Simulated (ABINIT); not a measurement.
# Geometry relaxation of HfN (part 2 of 2)

The same run, continued: HfN (F-43m, 2 atoms in the cell); Kohn-Sham DFT of a periodic cell, PBEsol, PseudoDojo NC SR PBEsol v0.4 stringent, no spin polarisation (ABINIT 10.8.3); cutoff 1795.95 eV, 7×7×7 k-mesh, fermi-dirac of 0.05 eV. The structure derives from a Materials Project entry.

Geometry of the input (Å; fractional positions):
```
0.0000  2.4548  2.4548
2.4548  0.0000  2.4548
2.4548  2.4548  0.0000
Hf 0.0000  0.0000  0.0000
N  0.2500  0.2500  0.2500
```

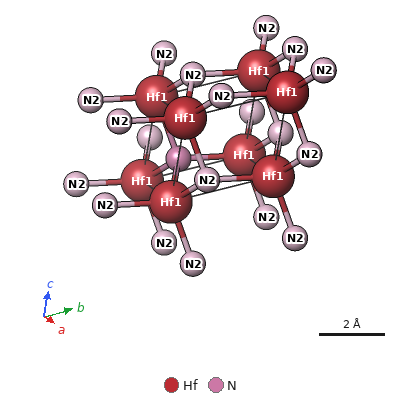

The geometry at step 2 of the log (ball-and-stick view of the cell of the calculation, seen slightly off an axis; neighbours outside the cell are drawn fainter; atoms are numbered from 1 in the order of the input).

Output, continued
```
--- !ResultsGS
iteration_state: {dtset: 1, itime: 2, icycle: 1, }
comment   : Summary of ground state results
lattice_vectors:
- [  0.0000000,   4.6143237,   4.6143237, ]
- [  4.6143237,   0.0000000,   4.6143237, ]
- [  4.6143237,   4.6143237,   0.0000000, ]
lattice_lengths: [   6.52564,    6.52564,    6.52564, ]
lattice_angles: [ 60.000,  60.000,  60.000, ] # degrees, (23, 13, 12)
lattice_volume:   1.9649621E+02
convergence: {deltae:  1.404E-11, res2:  7.835E-13, residm:  1.782E-05, diffor: null, }
etotal    :  -2.94518135E+02
entropy   :   0.00000000E+00
fermie    :   4.34978653E-01
cartesian_stress_tensor: # hartree/bohr^3
- [  7.35010475E-05,   0.00000000E+00,   0.00000000E+00, ]
- [  0.00000000E+00,   7.35010475E-05,   0.00000000E+00, ]
- [  0.00000000E+00,   0.00000000E+00,   7.35010475E-05, ]
pressure_GPa:  -2.1625E+00
xred      :
- [  0.0000E+00,   0.0000E+00,   0.0000E+00, Hf]
- [  2.5000E-01,   2.5000E-01,   2.5000E-01,  N]
cartesian_forces: # hartree/bohr
- [  7.97809413E-31,   7.97809413E-31,  -2.39342824E-30, ]
- [ -7.97809413E-31,  -7.97809413E-31,   2.39342824E-30, ]
force_length_stats: {min:   2.64603448E-30, max:   2.64603448E-30, mean:   2.64603448E-30, }
...

 Integrated electronic density in atomic spheres:
 ------------------------------------------------
 Atom  Sphere_radius  Integrated_density
    1        2.00000         22.31192932
    2        2.00000          5.26343218

---OUTPUT-----------------------------------------------------------------------

 Cartesian coordinates (xcart) [bohr]
  0.00000000000000E+00  0.00000000000000E+00  0.00000000000000E+00
  2.30716185663141E+00  2.30716185663141E+00  2.30716185663141E+00
 Reduced coordinates (xred)
  0.00000000000000E+00  0.00000000000000E+00  0.00000000000000E+00
  2.50000000000000E-01  2.50000000000000E-01  2.50000000000000E-01
 Cartesian forces (fcart) [Ha/bohr]; max,rms= 2.39343E-30 1.52769E-30 (free atoms)
  7.97809412558158E-31  7.97809412558158E-31 -2.39342823767447E-30
 -7.97809412558158E-31 -7.97809412558158E-31  2.39342823767447E-30
 Gradient of E wrt nuclear positions in reduced coordinates (gred)
  7.36270178206278E-30  7.36270178206278E-30 -7.36270178206278E-30
 -7.36270178206277E-30 -7.36270178206278E-30  7.36270178206278E-30
 Scale of Primitive Cell (acell) [bohr]
  6.52563917647606E+00  6.52563917647606E+00  6.52563917647606E+00
 Real space primitive translations (rprimd) [bohr]
  0.00000000000000E+00  4.61432371326282E+00  4.61432371326282E+00
  4.61432371326282E+00  0.00000000000000E+00  4.61432371326282E+00
  4.61432371326282E+00  4.61432371326282E+00  0.00000000000000E+00
 Unitary Cell Volume (ucvol) [Bohr^3]=  1.96496207171226E+02
 Angles (23,13,12)= [degrees]
  6.00000000000000E+01  6.00000000000000E+01  6.00000000000000E+01
 Lengths [Bohr]
  6.52563917647606E+00  6.52563917647606E+00  6.52563917647606E+00
 Stress tensor in cartesian coordinates (strten) [Ha/bohr^3]
  7.35010475235512E-05  0.00000000000000E+00  0.00000000000000E+00
  0.00000000000000E+00  7.35010475235581E-05  0.00000000000000E+00
  0.00000000000000E+00  0.00000000000000E+00  7.35010475235442E-05
 Total energy (etotal) [Ha]= -2.94518134732011E+02

 Difference of energy with previous step (new-old):
           Absolute (Ha)=-3.98171E-04
           Relative     =-1.35194E-06

--- Iteration: ( 3/50) Internal Cycle: (1/1)
--------------------------------------------------------------------------------

---SELF-CONSISTENT-FIELD CONVERGENCE--------------------------------------------

--- !BeginCycle
iteration_state: {dtset: 1, itime: 3, icycle: 1, }
solver: {iscf: 7, nstep: 80, nline: 4, wfoptalg: 0, }
tolerances: {tolvrs: 1.00E-12, }
...

     iter   Etot(hartree)      deltaE(h)  residm     vres2
 ETOT  1  -294.50601706167    -2.945E+02 1.516E-04 2.649E+02
 ETOT  2  -294.51078920108    -4.772E-03 2.057E-04 1.038E+02
 ETOT  3  -294.51692584842    -6.137E-03 2.053E-04 1.761E+01
 ETOT  4  -294.51816157898    -1.236E-03 3.453E-05 6.325E-01
 ETOT  5  -294.51821163200    -5.005E-05 1.985E-05 9.887E-03
 ETOT  6  -294.51821239438    -7.624E-07 1.482E-05 1.304E-04
 ETOT  7  -294.51821239910    -4.714E-09 1.722E-05 4.813E-06
 ETOT  8  -294.51821239938    -2.792E-10 1.141E-05 8.859E-09
 ETOT  9  -294.51821239938    -2.672E-12 1.498E-05 4.015E-10
 ETOT 10  -294.51821239938     2.444E-12 9.632E-06 4.686E-11
 ETOT 11  -294.51821239940    -1.847E-11 1.252E-05 3.203E-13

 At SCF step   11       vres2   =  3.20E-13 < tolvrs=  1.00E-12 =>converged.

 Cartesian components of stress tensor (hartree/bohr^3)
  sigma(1 1)= -2.37329665E-06  sigma(3 2)=  0.00000000E+00
  sigma(2 2)= -2.37329665E-06  sigma(3 1)=  0.00000000E+00
  sigma(3 3)= -2.37329665E-06  sigma(2 1)=  0.00000000E+00

--- !ResultsGS
iteration_state: {dtset: 1, itime: 3, icycle: 1, }
comment   : Summary of ground state results
lattice_vectors:
- [  0.0000000,   4.5972916,   4.5972916, ]
- [  4.5972916,   0.0000000,   4.5972916, ]
- [  4.5972916,   4.5972916,   0.0000000, ]
lattice_lengths: [   6.50155,    6.50155,    6.50155, ]
lattice_angles: [ 60.000,  60.000,  60.000, ] # degrees, (23, 13, 12)
lattice_volume:   1.9432835E+02
convergence: {deltae: -1.847E-11, res2:  3.203E-13, residm:  1.252E-05, diffor: null, }
etotal    :  -2.94518212E+02
entropy   :   0.00000000E+00
fermie    :   4.40572697E-01
cartesian_stress_tensor: # hartree/bohr^3
- [ -2.37329665E-06,   0.00000000E+00,   0.00000000E+00, ]
- [  0.00000000E+00,  -2.37329665E-06,   0.00000000E+00, ]
- [  0.00000000E+00,   0.00000000E+00,  -2.37329665E-06, ]
pressure_GPa:   6.9825E-02
xred      :
- [ -4.3414E-31,  -4.3414E-31,   7.2356E-31, Hf]
- [  2.5000E-01,   2.5000E-01,   2.5000E-01,  N]
cartesian_forces: # hartree/bohr
- [  2.28790040E-31,  -6.86370120E-31,   2.28790040E-31, ]
- [ -2.28790040E-31,   6.86370120E-31,  -2.28790040E-31, ]
force_length_stats: {min:   7.58810719E-31, max:   7.58810719E-31, mean:   7.58810719E-31, }
...

 Integrated electronic density in atomic spheres:
 ------------------------------------------------
 Atom  Sphere_radius  Integrated_density
    1        2.00000         22.31763415
    2        2.00000          5.28401388

---OUTPUT-----------------------------------------------------------------------

 Cartesian coordinates (xcart) [bohr]
  1.33056983918987E-30  1.33056983918987E-30 -3.99170951756961E-30
  2.29864582298807E+00  2.29864582298807E+00  2.29864582298807E+00
 Reduced coordinates (xred)
 -4.34137077322843E-31 -4.34137077322843E-31  7.23561795538071E-31
  2.50000000000000E-01  2.50000000000000E-01  2.50000000000000E-01
 Cartesian forces (fcart) [Ha/bohr]; max,rms= 6.86370E-31 4.38100E-31 (free atoms)
  2.28790040156643E-31 -6.86370120469930E-31  2.28790040156643E-31
 -2.28790040156643E-31  6.86370120469930E-31 -2.28790040156643E-31
 Gradient of E wrt nuclear positions in reduced coordinates (gred)
  2.10362908058937E-30 -2.10362908058936E-30  2.10362908058936E-30
 -2.10362908058937E-30  2.10362908058936E-30 -2.10362908058936E-30
 Scale of Primitive Cell (acell) [bohr]
  6.50155219592399E+00  6.50155219592399E+00  6.50155219592399E+00
 Real space primitive translations (rprimd) [bohr]
  0.00000000000000E+00  4.59729164597614E+00  4.59729164597614E+00
  4.59729164597614E+00  0.00000000000000E+00  4.59729164597614E+00
  4.59729164597614E+00  4.59729164597614E+00  0.00000000000000E+00
 Unitary Cell Volume (ucvol) [Bohr^3]=  1.94328349784409E+02
 Angles (23,13,12)= [degrees]
  6.00000000000000E+01  6.00000000000000E+01  6.00000000000000E+01
 Lengths [Bohr]
  6.50155219592399E+00  6.50155219592399E+00  6.50155219592399E+00
 Stress tensor in cartesian coordinates (strten) [Ha/bohr^3]
 -2.37329665100233E-06  0.00000000000000E+00  0.00000000000000E+00
  0.00000000000000E+00 -2.37329665097458E-06  0.00000000000000E+00
  0.00000000000000E+00  0.00000000000000E+00 -2.37329665098152E-06
 Total energy (etotal) [Ha]= -2.94518212399397E+02

 Difference of energy with previous step (new-old):
           Absolute (Ha)=-7.76674E-05
           Relative     =-2.63710E-07

--- Iteration: ( 4/50) Internal Cycle: (1/1)
--------------------------------------------------------------------------------

---SELF-CONSISTENT-FIELD CONVERGENCE--------------------------------------------

--- !BeginCycle
iteration_state: {dtset: 1, itime: 4, icycle: 1, }
solver: {iscf: 7, nstep: 80, nline: 4, wfoptalg: 0, }
tolerances: {tolvrs: 1.00E-12, }
...

     iter   Etot(hartree)      deltaE(h)  residm     vres2
 ETOT  1  -294.51820099411    -2.945E+02 1.165E-05 2.521E-01
 ETOT  2  -294.51820598994    -4.996E-06 8.315E-06 8.987E-02
 ETOT  3  -294.51821124074    -5.251E-06 4.808E-06 1.698E-02
 ETOT  4  -294.51821242742    -1.187E-06 7.444E-06 6.615E-04
 ETOT  5  -294.51821248004    -5.261E-08 4.134E-06 9.856E-06
 ETOT  6  -294.51821248078    -7.468E-10 6.268E-06 1.395E-07
 ETOT  7  -294.51821248078    -9.663E-13 3.500E-06 2.702E-09
 ETOT  8  -294.51821248078     5.173E-12 5.228E-06 5.056E-12
 ETOT  9  -294.51821248079    -1.000E-11 2.951E-06 1.917E-13

 At SCF step    9       vres2   =  1.92E-13 < tolvrs=  1.00E-12 =>converged.

 Cartesian components of stress tensor (hartree/bohr^3)
  sigma(1 1)=  3.14497311E-08  sigma(3 2)=  0.00000000E+00
  sigma(2 2)=  3.14497311E-08  sigma(3 1)=  0.00000000E+00
  sigma(3 3)=  3.14497311E-08  sigma(2 1)=  0.00000000E+00

--- !ResultsGS
iteration_state: {dtset: 1, itime: 4, icycle: 1, }
comment   : Summary of ground state results
lattice_vectors:
- [  0.0000000,   4.5978187,   4.5978187, ]
- [  4.5978187,   0.0000000,   4.5978187, ]
- [  4.5978187,   4.5978187,   0.0000000, ]
lattice_lengths: [   6.50230,    6.50230,    6.50230, ]
lattice_angles: [ 60.000,  60.000,  60.000, ] # degrees, (23, 13, 12)
lattice_volume:   1.9439519E+02
convergence: {deltae: -1.000E-11, res2:  1.917E-13, residm:  2.951E-06, diffor: null, }
etotal    :  -2.94518212E+02
entropy   :   0.00000000E+00
fermie    :   4.40398592E-01
cartesian_stress_tensor: # hartree/bohr^3
- [  3.14497311E-08,   0.00000000E+00,   0.00000000E+00, ]
- [  0.00000000E+00,   3.14497311E-08,   0.00000000E+00, ]
- [  0.00000000E+00,   0.00000000E+00,   3.14497311E-08, ]
pressure_GPa:  -9.2528E-04
xred      :
- [ -4.9969E-31,  -3.1023E-31,   6.4336E-31, Hf]
- [  2.5000E-01,   2.5000E-01,   2.5000E-01,  N]
cartesian_forces: # hartree/bohr
- [ -2.28763814E-31,  -2.28763814E-31,   6.86291441E-31, ]
- [  2.28763814E-31,   2.28763814E-31,  -6.86291441E-31, ]
force_length_stats: {min:   7.58723735E-31, max:   7.58723735E-31, mean:   7.58723735E-31, }
...

 Integrated electronic density in atomic spheres:
 ------------------------------------------------
 Atom  Sphere_radius  Integrated_density
    1        2.00000         22.31817145
    2        2.00000          5.28418857

---OUTPUT-----------------------------------------------------------------------

 Cartesian coordinates (xcart) [bohr]
  1.53165459468197E-30  6.60567196174745E-31 -3.72387638553869E-30
  2.29890935072495E+00  2.29890935072495E+00  2.29890935072495E+00
 Reduced coordinates (xred)
 -4.99689535670134E-31 -3.10232870440482E-31  6.43359227553905E-31
  2.50000000000000E-01  2.50000000000000E-01  2.50000000000000E-01
 Cartesian forces (fcart) [Ha/bohr]; max,rms= 6.86291E-31 4.38049E-31 (free atoms)
 -2.28763813580340E-31 -2.28763813580339E-31  6.86291440741019E-31
  2.28763813580340E-31  2.28763813580339E-31 -6.86291440741019E-31
 Gradient of E wrt nuclear positions in reduced coordinates (gred)
 -2.10362908058936E-30 -2.10362908058937E-30  2.10362908058936E-30
  2.10362908058936E-30  2.10362908058937E-30 -2.10362908058936E-30
 Scale of Primitive Cell (acell) [bohr]
  6.50229756492309E+00  6.50229756492309E+00  6.50229756492309E+00
 Real space primitive translations (rprimd) [bohr]
  0.00000000000000E+00  4.59781870144989E+00  4.59781870144989E+00
  4.59781870144989E+00  0.00000000000000E+00  4.59781870144989E+00
  4.59781870144989E+00  4.59781870144989E+00  0.00000000000000E+00
 Unitary Cell Volume (ucvol) [Bohr^3]=  1.94395193637870E+02
 Angles (23,13,12)= [degrees]
  6.00000000000000E+01  6.00000000000000E+01  6.00000000000000E+01
 Lengths [Bohr]
  6.50229756492309E+00  6.50229756492309E+00  6.50229756492309E+00
 Stress tensor in cartesian coordinates (strten) [Ha/bohr^3]
  3.14497310555106E-08  0.00000000000000E+00  0.00000000000000E+00
  0.00000000000000E+00  3.14497310624495E-08  0.00000000000000E+00
  0.00000000000000E+00  0.00000000000000E+00  3.14497310555106E-08
 Total energy (etotal) [Ha]= -2.94518212480788E+02

 Difference of energy with previous step (new-old):
           Absolute (Ha)=-8.13911E-08
           Relative     =-2.76353E-10

 At Broyd/MD step   4, gradients are converged :
  max grad (force/stress) = 3.1450E-06 < tolmxf= 2.0000E-05 ha/bohr (free atoms)

================================================================================

 ----iterations are completed or convergence reached----

 Mean square residual over all n,k,spin=   73.786E-10; max=  29.508E-07
 reduced coordinates (array xred) for    2 atoms
      -0.000000000000     -0.000000000000      0.000000000000
       0.250000000000      0.250000000000      0.250000000000
 rms dE/dt=  2.9750E-30; max dE/dt=  4.2073E-30; dE/dt below (all hartree)
    1       0.000000000000      0.000000000000      0.000000000000
    2       0.000000000000      0.000000000000     -0.000000000000

 cartesian coordinates (angstrom) at end:
    1      0.00000000000000     0.00000000000000    -0.00000000000000
    2      1.21653043751015     1.21653043751015     1.21653043751015

 cartesian forces (hartree/bohr) at end:
    1     -0.00000000000000    -0.00000000000000     0.00000000000000
    2      0.00000000000000     0.00000000000000    -0.00000000000000
 frms,max,avg= 4.3804935E-31 6.8629144E-31   0.000E+00  0.000E+00  0.000E+00 h/b

 cartesian forces (eV/Angstrom) at end:
    1     -0.00000000000000    -0.00000000000000     0.00000000000000
    2      0.00000000000000     0.00000000000000    -0.00000000000000
 frms,max,avg= 2.2525403E-29 3.5290525E-29   0.000E+00  0.000E+00  0.000E+00 e/A
 length scales=  6.502297564923  6.502297564923  6.502297564923 bohr
              =  3.440867687533  3.440867687533  3.440867687533 angstroms
 Fermi (or HOMO) energy (hartree) =   0.44040   Average Vxc (hartree)=  -0.45301
 Eigenvalues (hartree) for nkpt=  20  k points:
 kpt#   1, nband= 20, wtk=  0.00292, kpt=  0.0000  0.0000  0.0000 (reduced coord)
  -1.85686   -0.70062   -0.70062   -0.70062   -0.16187   -0.01201   -0.01201   -0.01201
  -0.00854   -0.00854   -0.00854   -0.00525    0.23435    0.23435    0.23435    0.41727
   0.52212    0.52212    0.68745    0.68745
      occupation numbers for kpt#   1
   2.00000    2.00000    2.00000    2.00000    2.00000    2.00000    2.00000    2.00000
   2.00000    2.00000    2.00000    2.00000    2.00000    2.00000    2.00000    1.99999
   0.00000    0.00000    0.00000    0.00000
 prteigrs : prtvol=0 or 1, do not print more k-points.

--- !EnergyTerms
iteration_state     : {dtset: 1, itime: 4, icycle: 1, }
comment             : Components of total free energy in Hartree
kinetic             :  2.04380376076711E+02
hartree             :  1.01377761100256E+02
xc                  : -4.35748439850874E+01
Ewald energy        : -1.86093226396780E+02
psp_core            :  6.48779920784678E+00
local_psp           : -2.96287317933368E+02
non_local_psp       : -8.08085864584767E+01
internal            : -2.94518038388900E+02
'-kT*entropy'       : -1.74091888484782E-04
total_energy        : -2.94518212480788E+02
total_energy_eV     : -8.01424883629063E+03
band_energy         : -6.42962893779985E+00
...

 Cartesian components of stress tensor (hartree/bohr^3)
  sigma(1 1)=  3.14497311E-08  sigma(3 2)=  0.00000000E+00
  sigma(2 2)=  3.14497311E-08  sigma(3 1)=  0.00000000E+00
  sigma(3 3)=  3.14497311E-08  sigma(2 1)=  0.00000000E+00

-Cartesian components of stress tensor (GPa)         [Pressure= -9.2528E-04 GPa]
- sigma(1 1)=  9.25283033E-04  sigma(3 2)=  0.00000000E+00
- sigma(2 2)=  9.25283033E-04  sigma(3 1)=  0.00000000E+00
- sigma(3 3)=  9.25283033E-04  sigma(2 1)=  0.00000000E+00

== END DATASET(S) ==============================================================
================================================================================

 -outvars: echo values of variables after computation  --------
            acell      6.5022975649E+00  6.5022975649E+00  6.5022975649E+00 Bohr
           etotal     -2.9451821248E+02
            fcart     -2.2876381358E-31 -2.2876381358E-31  6.8629144074E-31
                       2.2876381358E-31  2.2876381358E-31 -6.8629144074E-31
            rprim      0.0000000000E+00  7.0710678119E-01  7.0710678119E-01
                       7.0710678119E-01  0.0000000000E+00  7.0710678119E-01
                       7.0710678119E-01  7.0710678119E-01  0.0000000000E+00
           strten      3.1449731056E-08  3.1449731062E-08  3.1449731056E-08
                       0.0000000000E+00  0.0000000000E+00  0.0000000000E+00
           xangst      8.1051670593E-31  3.4955710625E-31 -1.9705905181E-30
                       1.2165304375E+00  1.2165304375E+00  1.2165304375E+00
             xred     -4.9968953567E-31 -3.1023287044E-31  6.4335922755E-31
                       2.5000000000E-01  2.5000000000E-01  2.5000000000E-01
 Calculation completed.
```

Trajectory as extended XYZ (Å, eV, eV/Å), 4 frames, from step=0 to step=3
```
2
Lattice="0.0000 2.4548 2.4548 2.4548 0.0000 2.4548 2.4548 2.4548 0.0000" Properties=species:S:1:pos:R:3:forces:R:3 step=0 energy=-8014.23589
Hf    0.0000    0.0000    0.0000    0.0000   0.0000   0.0000
N     1.2274    1.2274    1.2274    0.0000   0.0000   0.0000
2
Lattice="0.0000 2.4418 2.4418 2.4418 0.0000 2.4418 2.4418 2.4418 0.0000" Properties=species:S:1:pos:R:3:forces:R:3 step=1 energy=-8014.24672
Hf    0.0000    0.0000    0.0000    0.0000   0.0000   0.0000
N     1.2209    1.2209    1.2209    0.0000   0.0000   0.0000
2
Lattice="0.0000 2.4328 2.4328 2.4328 0.0000 2.4328 2.4328 2.4328 0.0000" Properties=species:S:1:pos:R:3:forces:R:3 step=2 energy=-8014.24883
Hf    0.0000    0.0000    0.0000    0.0000   0.0000   0.0000
N     1.2164    1.2164    1.2164    0.0000   0.0000   0.0000
2
Lattice="0.0000 2.4331 2.4331 2.4331 0.0000 2.4331 2.4331 2.4331 0.0000" Properties=species:S:1:pos:R:3:forces:R:3 step=3 energy=-8014.24884
Hf    0.0000    0.0000    0.0000    0.0000   0.0000   0.0000
N     1.2165    1.2165    1.2165    0.0000   0.0000   0.0000
```

Key numbers

```csv
quantity,value
outcome,converged
space group (tolerance 0.01 Å),F-43m (216)
electrons treated,31
free energy,−8014.2488 eV
Fermi energy,11.984 eV
gap on the k-point mesh,none (metallic)
pressure,0.00 GPa
final volume,28.81 Å³
largest force (length of the vector) at the end,under 0.001 eV/Å
final cell,"a = 3.441 Å, b = 3.441 Å, c = 3.441 Å, α = 60.00°, β = 60.00°, γ = 60.00°"
hardware,"1 thread of Arm Neoverse V2, 24 GiB of memory available, shared host"
wall time,7.2 min
peak memory,0.15 GiB
```

Remarks

Spin–orbit coupling is left out, which matters for Hf. The cell holds an odd number of electrons but the run has no spin polarisation.
